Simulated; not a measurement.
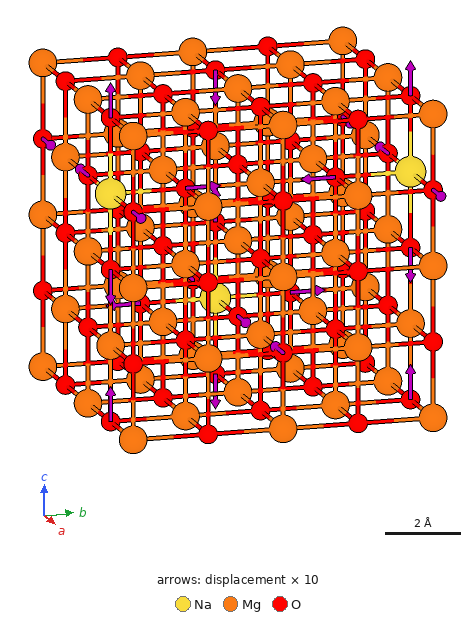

This is a relaxation of a defect cell of composition NaMg15O16. The starting structure is drawn; purple arrows show the displacements, magnified 10 times.

The picture is a ball-and-stick view of the conventional cell (2 times the calculation's cell), seen slightly off an axis. Lengths and directions refer to the drawn axes.

All numbers below come from DFT PBEsol, scalar-relativistic, plane waves, PAW.

Input file:
```yaml
crystal:
  lattice:
    - [-4.2140464025, 4.2140464025, -4.2140464025]
    - [4.2140464025, 4.2140464025, 4.2140464025]
    - [4.2140464025, -4.2140464025, -4.2140464025]
  atoms:
    - { symbol: Na, position: [0.25, 0.75, 0.0], spin: 0.143 }
    - { symbol: Mg, position: [0.0, 0.0, 0.0] }
    - { symbol: Mg, position: [0.5, 0.75, 0.75] }
    - { symbol: Mg, position: [0.75, 0.25, 0.0] }
    - { symbol: Mg, position: [0.25, 0.0, 0.75] }
    - { symbol: Mg, position: [0.5, 0.5, 0.0] }
    - { symbol: Mg, position: [0.0, 0.25, 0.75] }
    - { symbol: Mg, position: [0.75, 0.75, 0.5] }
    - { symbol: Mg, position: [0.5, 0.0, 0.5] }
    - { symbol: Mg, position: [0.75, 0.5, 0.75] }
    - { symbol: Mg, position: [0.0, 0.75, 0.25] }
    - { symbol: Mg, position: [0.25, 0.25, 0.5] }
    - { symbol: Mg, position: [0.0, 0.5, 0.5] }
    - { symbol: Mg, position: [0.75, 0.0, 0.25] }
    - { symbol: Mg, position: [0.5, 0.25, 0.25] }
    - { symbol: Mg, position: [0.25, 0.5, 0.25] }
    - { symbol: O, position: [0.25, 0.5, 0.75], spin: 0.143 }
    - { symbol: O, position: [0.0, 0.75, 0.75], spin: 0.143 }
    - { symbol: O, position: [0.5, 0.5, 0.5] }
    - { symbol: O, position: [0.75, 0.0, 0.75] }
    - { symbol: O, position: [0.25, 0.75, 0.5] }
    - { symbol: O, position: [0.5, 0.25, 0.75] }
    - { symbol: O, position: [0.0, 0.0, 0.5] }
    - { symbol: O, position: [0.75, 0.5, 0.25] }
    - { symbol: O, position: [0.5, 0.75, 0.25], spin: 0.143 }
    - { symbol: O, position: [0.75, 0.25, 0.5] }
    - { symbol: O, position: [0.0, 0.5, 0.0], spin: 0.143 }
    - { symbol: O, position: [0.25, 0.0, 0.25], spin: 0.143 }
    - { symbol: O, position: [0.0, 0.25, 0.25] }
    - { symbol: O, position: [0.75, 0.75, 0.0] }
    - { symbol: O, position: [0.5, 0.0, 0.0], spin: 0.143 }
    - { symbol: O, position: [0.25, 0.25, 0.0] }
  host:
    lattice:
      - [0.0, 2.1070232013, 2.1070232013]
      - [2.1070232013, 0.0, 2.1070232013]
      - [2.1070232013, 2.1070232013, 0.0]
    atoms:
      - { symbol: Mg, position: [0.0, 0.0, 0.0] }
      - { symbol: O, position: [0.5, 0.5, 0.5] }
basis:
  ecutwfc: 420
  xc_grid: 2
kpoints:
  mp_grid: { grid: [2, 2, 2], shift: [0.5, 0.5, 0.5] }
hamiltonian:
  xc: pbesol
scf:
  occupations: { method: gaussian, width: 0.02 }
  lower_state_search: "off"
output:
  forces: true
  stress: false
  eigenvalues: true
  populations: true
  charged_corrections:
    defect_position: [0.25, 0.75, 0.0]
    epsilon: [[10.3598, 0.0, 0.0], [0.0, 10.3598, 0.0], [0.0, 0.0, 10.3598]]
  write_density: true
  write_potential: true
  elf: true
  volumetric_format: npy
magnetization:
  spin_polarized: true
relax:
  adjacent_minimum: "off"
  f_tol: 0.03
  max_steps: 40
```

Launched with:
```bash
dft run input.yaml --threads 8 --pin off --max-ram 16384MiB --backend cpu --events-out ev --progress --plain --runs-dir out
```

### What happened in the run?

The energy falls by 0.513 eV per cell of the calculation in 2 accepted moves (3 points after the start). Largest force component: 1.6 eV/Å at the start, 0.021 eV/Å at the end. 1 step only repeated the SCF at the same geometry. The largest moves, 0.100 Å, are those of O17, O18, O25, O27, O28 and O31. O18 goes along +c. Largest moves by element: O 0.100 Å, Mg 0.013 Å. Na stays in place. The cell doesn't change. Some distances before and after: Mg12–O17 2.107 → 2.007 Å, Na1–O17 2.107 → 2.207 Å, Na1–Mg10 2.980 → 2.966 Å, Mg10–O19 2.107 → 2.116 Å. Bond angles that change, for instance: Mg2–O28–Mg9 180.0° → 174.1°, O25–Mg9–O28 90.0° → 95.9°, O20–Mg9–O28 180.0° → 176.8°. The run took 16 s on 8 threads of Arm Neoverse V1 (shared host), peak memory 1.1 GiB.

Limits of the set-up: the k-point mesh is coarse for a cell with partly filled bands; the periodic images lie only 7.3 Å apart, so the values are limited by the cell's size.
